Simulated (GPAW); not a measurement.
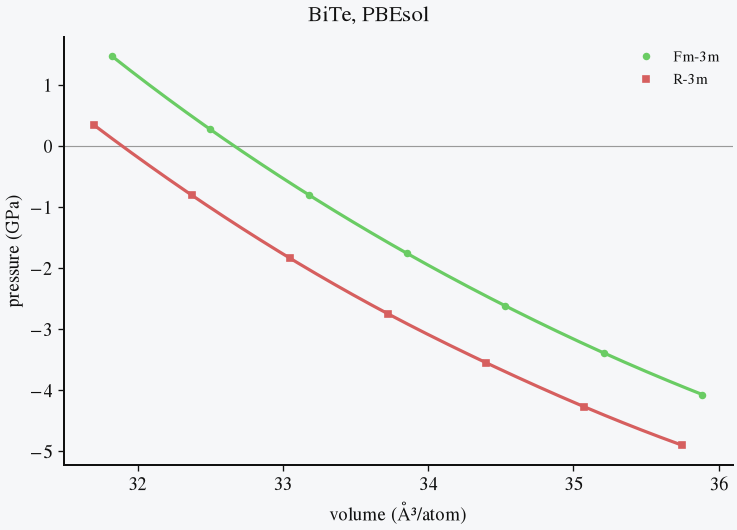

The plot gives the computed pressure against volume, with one curve for each structure, for BiTe.

Computed with GPAW 26.7.0: PAW DFT in plane waves, on a grid or in atomic orbitals, no spin polarisation; energies at scaled volumes of the given cell, shape and fractions fixed, counted from the fit's minimum, third-order Birch-Murnaghan fit. Level: PBEsol.

occupations Fermi–Dirac; smearing width 0.05 eV; potentials PAW data sets made by gpaw setup for the functional; wave cutoff 600 eV.

Settings that differ: Fm-3m: k mesh 7×7×7; R-3m: k mesh 6×6×6.

Tabulate the plotted points.

Fm-3m:
| volume (Å³/atom) | pressure (GPa) |
| --- | --- |
| 31.82 | 1.47 |
| 32.50 | 0.27 |
| 33.18 | −0.80 |
| 33.85 | −1.76 |
| 34.53 | −2.62 |
| 35.21 | −3.39 |
| 35.89 | −4.07 |

R-3m:
| volume (Å³/atom) | pressure (GPa) |
| --- | --- |
| 31.70 | 0.34 |
| 32.38 | −0.81 |
| 33.05 | −1.84 |
| 33.72 | −2.75 |
| 34.40 | −3.55 |
| 35.07 | −4.27 |
| 35.75 | −4.90 |

Note: spin-orbit coupling left out, heavy elements.

Time and hardware: of two timed runs behind this (PBEsol equation of state; inputs of 2 atoms), the shorter took 2 min of wall time and the longer 2.2 min, on one thread of Arm Neoverse V2. The hosts were shared with other jobs.
